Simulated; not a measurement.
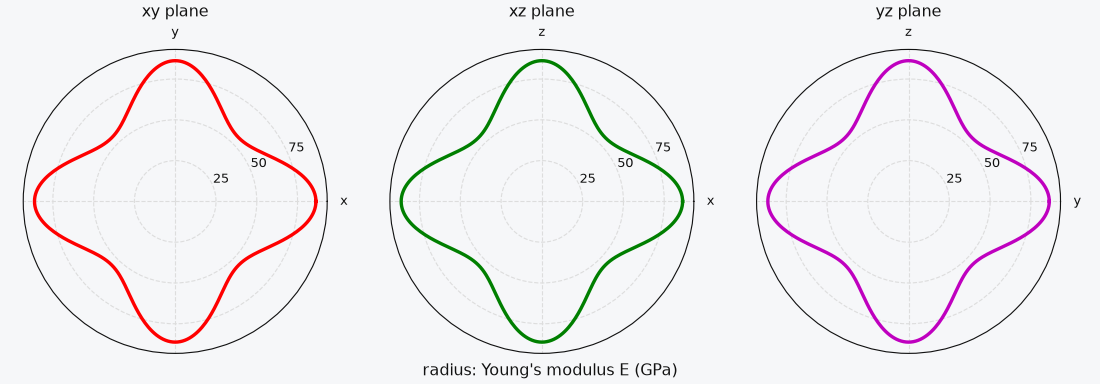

Plotted: Young's modulus as a function of direction in the xy, xz and yz planes.

Method: all-electron LAPW DFT, no spin polarisation; elastic constants in Voigt order on the axes of the given cell. Level: PBEsol.

**For which of these solids was it computed?**
A. CdTe, F-43m (No. 216), 32.9 Å³/atom
B. NaCl, Fm-3m (No. 225), 21.8 Å³/atom
C. BAs, F-43m (No. 216), 13.6 Å³/atom
D. BaS, Fm-3m (No. 225), 32.6 Å³/atom

D, BaS: E along x, y, z: 86.3, 86.3, 86.3 GPa. The others give: CdTe, E along x, y, z: 22.6, 22.6, 22.6 GPa; BAs, E along x, y, z: 246, 246, 246 GPa; NaCl, E along x, y, z: 53.2, 53.2, 53.2 GPa.

Run times: 4 timed runs behind this (PBEsol elastic-constant) took 13 s to 1.8 min of wall time each, on one thread of Arm Neoverse V1 or Arm Neoverse V2. Shared hosts; development build.
